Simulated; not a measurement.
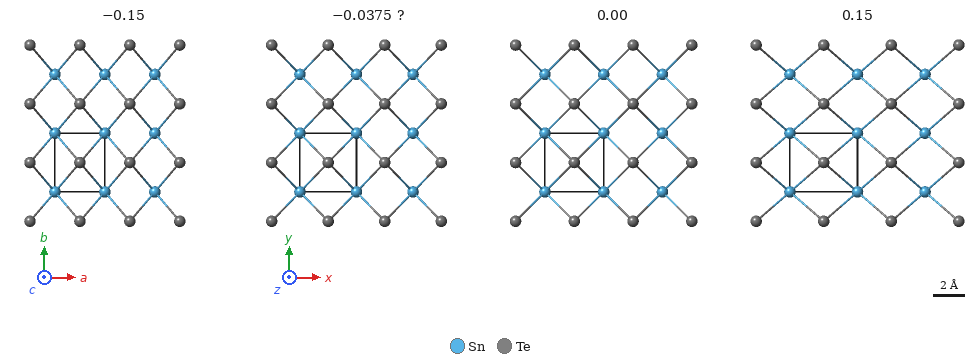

A crystal of SnTe (Pm-3m): the cell is strained along x alone, with the atoms kept at their fractional coordinates. x, y and z are the Cartesian axes of the input. The picture is a ball-and-stick view of the cell of the calculation, repeated 2 × 2 × 2 with one cell outlined, seen along the c axis.

Computed with DFT LDA, scalar-relativistic, plane waves, PAW. (plane-wave cutoff 420 eV; k-point mesh 12 × 12 × 12; occupations gaussian; smearing width 0.15 eV; no spin polarisation). Energies (free energies at the smearing named) are counted from the cell as listed in its source, which wasn't relaxed.

```csv
strain,E − E(ref) (meV/atom)
−0.1500,20.6
−0.1125,−15.4
−0.0750,−28.2
−0.0375,?
0.0000,0.0
0.0375,35.5
0.0750,82.8
0.1125,140.1
0.1500,206.2
```

One row is withheld. What is its energy?

Answer. A straight line between the two neighbours gives −14.1 meV/atom. A cubic through the four nearest rows (−0.1125, −0.0750, 0.0000, 0.0375) gives, with Lagrange weights, (−0.1667)(−15.4) + (0.6667)(−28.2) + (0.6667)(0.0) + (−0.1667)(35.5) = −22.2 meV/atom. The calculation gives −21.6 meV/atom, so the cubic is 0.6 meV/atom too low and the straight line 7.5 meV/atom too high, as the curve bends upwards here.

The whole profile:

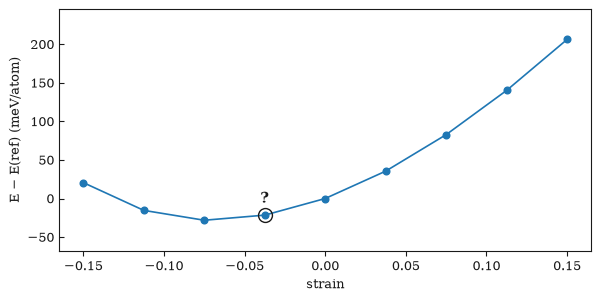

Timing: 9 of the runs behind this (LDA single point; inputs of 2 atoms) needed 4.4 to 12 s of wall time each (median 9.4 s), on one thread (processor not recorded). The program was a development build.
